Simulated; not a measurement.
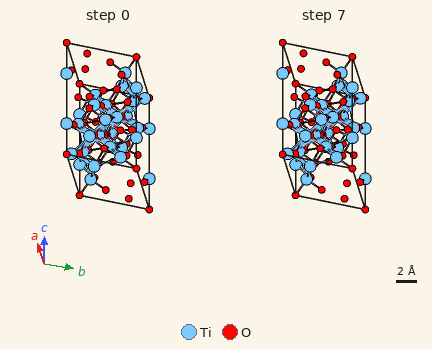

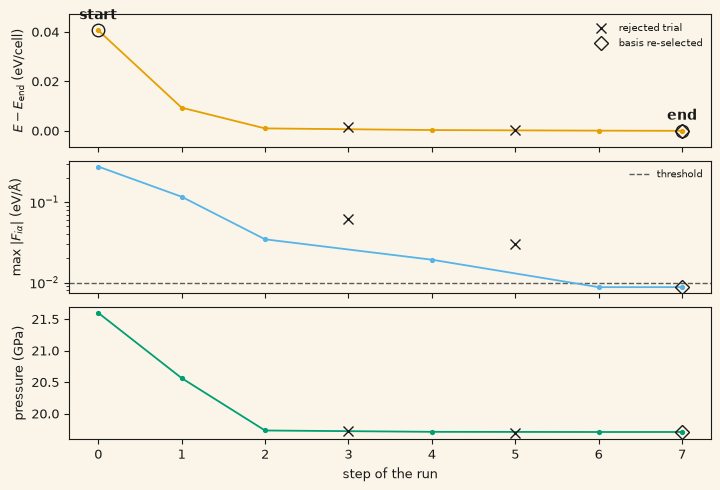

First and last geometry of a relaxation of crystalline Ti8O13 (set up in R-3), with the history of the run. Style: ball-and-stick. Shown: the conventional cell (3 times the calculation's cell), from a free direction. Lengths and directions refer to the drawn axes.

Case: volume × 0.91, shape and atoms relaxed.

The calculation used DFT PBEsol, scalar-relativistic, plane waves, PAW.

The input:
```yaml
crystal:
  lattice:
    - [3.7209097762, 2.1482682609, 4.4992944891]
    - [-3.7209097762, 2.1482682609, 4.4992944891]
    - [0.0, -4.2965365218, 4.4992944891]
  atoms:
    - { symbol: Ti, position: [0.683948025, 0.9467148498, 0.1207468568] }
    - { symbol: Ti, position: [0.7241700319, 0.7241700319, 0.7241700319] }
    - { symbol: Ti, position: [0.1207468568, 0.683948025, 0.9467148498] }
    - { symbol: Ti, position: [0.0532851502, 0.8792531432, 0.316051975] }
    - { symbol: Ti, position: [0.9467148498, 0.1207468568, 0.683948025] }
    - { symbol: Ti, position: [0.8792531432, 0.316051975, 0.0532851502] }
    - { symbol: Ti, position: [0.2758299681, 0.2758299681, 0.2758299681] }
    - { symbol: Ti, position: [0.316051975, 0.0532851502, 0.8792531432] }
    - { symbol: O, position: [0.0, 0.0, 0.0] }
    - { symbol: O, position: [0.7317585533, 0.835252013, 0.4207747396] }
    - { symbol: O, position: [0.3571171002, 0.9527200999, 0.210139736] }
    - { symbol: O, position: [0.4207747396, 0.7317585533, 0.835252013] }
    - { symbol: O, position: [0.0472799001, 0.789860264, 0.6428828998] }
    - { symbol: O, position: [0.789860264, 0.6428828998, 0.0472799001] }
    - { symbol: O, position: [0.835252013, 0.4207747396, 0.7317585533] }
    - { symbol: O, position: [0.164747987, 0.5792252604, 0.2682414467] }
    - { symbol: O, position: [0.210139736, 0.3571171002, 0.9527200999] }
    - { symbol: O, position: [0.9527200999, 0.210139736, 0.3571171002] }
    - { symbol: O, position: [0.5792252604, 0.2682414467, 0.164747987] }
    - { symbol: O, position: [0.6428828998, 0.0472799001, 0.789860264] }
    - { symbol: O, position: [0.2682414467, 0.164747987, 0.5792252604] }
basis:
  ecutwfc: 420
kpoints:
  mp_grid: { grid: [6, 6, 6] }
hamiltonian:
  xc: pbesol
scf:
  occupations: { method: gaussian, width: 0.02 }
output:
  forces: true
  stress: true
  eigenvalues: true
relax:
  adjacent_minimum: "off"
  f_tol: 0.01
  max_steps: 30
  cell: { stress_tol: 0.1, fix: [volume] }
```

Command:
```bash
dft run input.yaml --threads 4 --pin off --max-ram 10240MiB --backend cpu --events-out ev --progress --plain --runs-dir out
```

Did the run converge, and what did it change?

It converged. The largest moves relative to the cell, 0.035 Å, are those of O10, O12, O15, O16, O19 and O21. O12 goes along [1 −3 0]. By element the largest moves are O 0.035 Å, Ti 0.013 Å. The drawn cell changes at constant volume: a = b 7.442 → 7.436 Å (−0.1 %), c 13.498 → 13.518 Å (+0.1 %). Near-neighbour distances that change, for instance: Ti1–Ti8 2.909 → 2.893 Å, Ti1–Ti7 2.888 → 2.875 Å, Ti1–O19 1.992 → 2.005 Å, Ti1–O20 2.042 → 2.055 Å. The space group stays R-3 (No. 148). After 4 accepted moves (7 points after the start) the energy has fallen by 40.7 meV per cell of the calculation. Largest force component: 0.28 eV/Å at the start, 0.0088 eV/Å at the end. Pressure: 21.60 GPa at the start and 19.71 GPa at the end. The line search rejected the trial steps at points 3, 5 of the run, counted from 0. At 1 point the geometry stayed and the basis and grid were re-selected for the new cell (energy shift of 0.1 meV per cell of the calculation at most each time).

The PBEsol fixed-volume relaxation behind this (21 atoms in its input) took 1.9 min of wall time on 4 threads of virtual AMD Turin (Zen 5), with a peak memory of 1.4 GiB. The host was shared, so the time is rough. The program was a development build.
